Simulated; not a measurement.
Structure data:

```
K Se
1.0
     7.68097    0.00000    0.00000
     0.00000    7.68097    0.00000
     0.00000    0.00000    7.68097
K Se
8 4
Direct
  0.25000 0.75000 0.75000
  0.25000 0.25000 0.75000
  0.25000 0.25000 0.25000
  0.25000 0.75000 0.25000
  0.75000 0.75000 0.25000
  0.75000 0.25000 0.25000
  0.75000 0.25000 0.75000
  0.75000 0.75000 0.75000
  0.00000 0.00000 0.00000
  0.00000 0.50000 0.50000
  0.50000 0.00000 0.50000
  0.50000 0.50000 0.00000
```

**What crystal do these data define?**

The material is K2Se. It belongs to space group Fm-3m (No. 225) and has a face-centred cubic lattice. Structure type: antifluorite. One cell contains 8 K, 4 Se, 12 atoms in all. The coordination shell of K holds four Se in a tetrahedral arrangement at 3.33 Å. Each Se atom is coordinated by eight K in a cubic arrangement at 3.33 Å. The bonds build a three-dimensional framework.

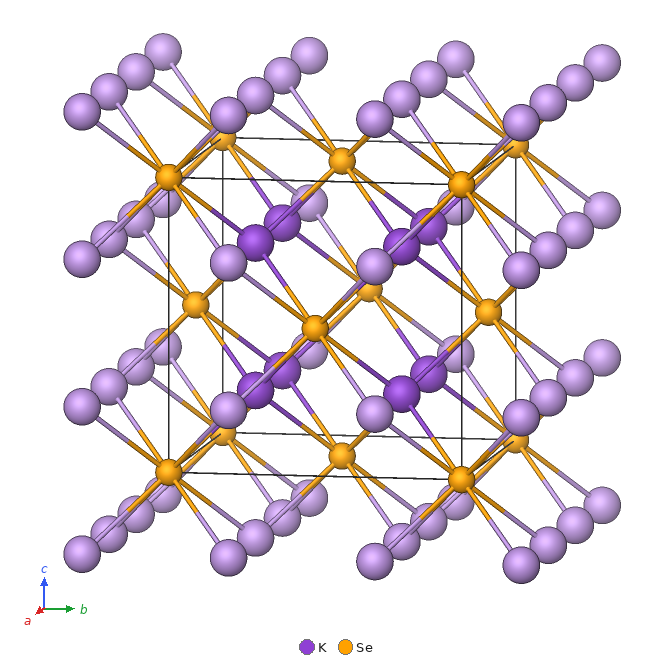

Drawn in the ball-and-stick manner and seen slightly off an axis. The conventional unit cell is drawn as a box. Neighbours across the faces are drawn wherever a bond reaches them, in fainter colours. Colours: potassium purple, selenium orange.

The initial geometry was a structure listed in the Materials Project. The picture shows the end point of a geometry optimisation with DFT, r2SCAN, plane waves, PAW.

The r2SCAN relaxation behind this (3 atoms in its input) needed 8.6 s of wall time on 2 threads of AMD EPYC 7R13 (Zen 3), with a peak memory of 0.8 GiB. Command: `dft run input.yaml --threads 2 --pin off --max-ram 29491MiB --backend cpu --events-out ev --progress --plain --runs-dir out`. The host was shared with other jobs. The program was a development build.
